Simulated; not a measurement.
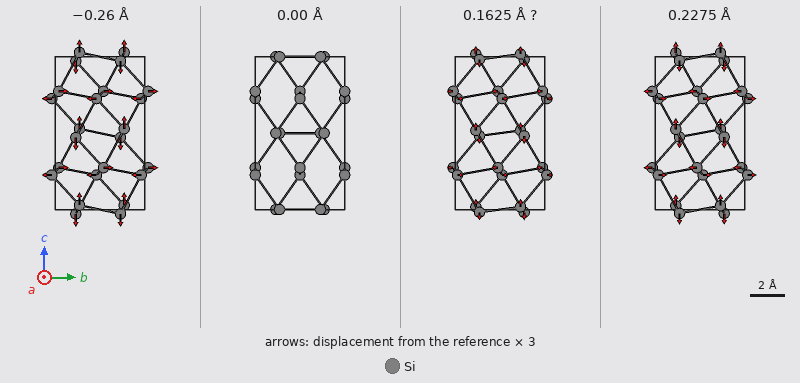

Energy scan for a crystal of Si (Fmmm), in which a normal mode at the zone centre is frozen in with the cell fixed, the amplitude being the largest displacement of an atom. A ball-and-stick model of the conventional cell (2 times the calculation's cell), seen along the a axis. Red arrows: displacements from the reference. Lengths and directions refer to the drawn axes.

Theory: DFT LDA, scalar-relativistic, plane waves, PAW. Settings: plane-wave cutoff 420 eV; k-point mesh 10 × 10 × 8; occupations gaussian; smearing width 0.15 eV; no spin polarisation. Energies (free energies at the smearing named) are counted from the relaxed crystal.

| largest displacement (Å) | E − E(ref) (meV/cell) |
| --- | --- |
| −0.2600 | 127.7 |
| −0.1300 | −17.9 |
| 0.0000 | 0.0 |
| 0.0325 | −2.2 |
| 0.0650 | −7.9 |
| 0.0975 | −14.5 |
| 0.1625 | ? |
| 0.1950 | 6.9 |
| 0.2275 | 50.0 |

Fill in the missing row.

Answer. A straight line between the two neighbours gives −0.2 meV/cell. A cubic through the four nearest rows (0.0650, 0.0975, 0.1950, 0.2275) gives, with Lagrange weights, (−0.2000)(−7.9) + (0.5000)(−14.5) + (1.0000)(6.9) + (−0.3000)(50.0) = −13.8 meV/cell. The calculation gives −12.9 meV/cell, so the cubic is 0.9 meV/cell too low and the straight line 12.7 meV/cell too high, as the curve bends upwards here.

The whole profile:

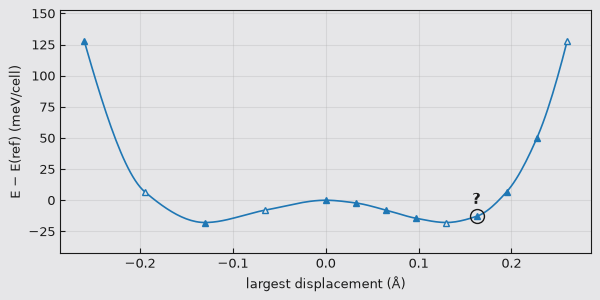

Wall times, where recorded: LDA single point (9 runs, 8 atoms), 11 to 18 s each; LDA phonon run, 2.8 min. They ran on 2 threads of virtual AMD Turin (Zen 5). Launch command: `dft run input.yaml --threads 2 --pin off --max-ram 5120MiB --backend cpu --events-out ev --progress --plain --runs-dir out`. This isn't a like-for-like benchmark. The hosts were shared, and the program was a development build.
